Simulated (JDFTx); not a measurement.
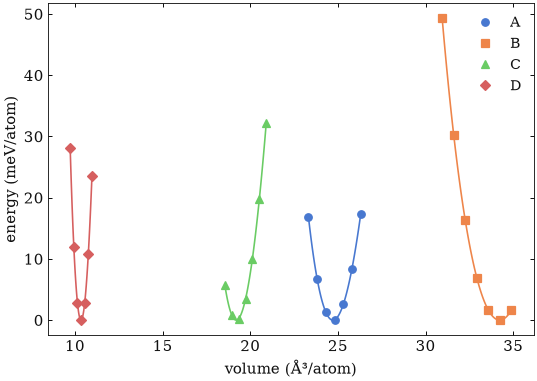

The picture above shows the energy against volume, with one curve for each compound, for CdS, CdTe, SiC and ZnS (all in space group F-43m (No. 216)). The labels are replaced by letters.

Calculation (JDFTx 1.7.0 (patched build)): plane-wave DFT, no spin polarisation; energies at scaled volumes of the given cell, shape and fractions fixed, counted from the fit's minimum, third-order Birch-Murnaghan fit. Level: PBEsol.

```tsv
setting	value
occupations	Fermi–Dirac
smearing width	0.05 eV
potentials	PseudoDojo SR PBEsol 0.4.1 standard
```

Which letter stands for which compound?

A: CdS; B: CdTe; C: ZnS; D: SiC.
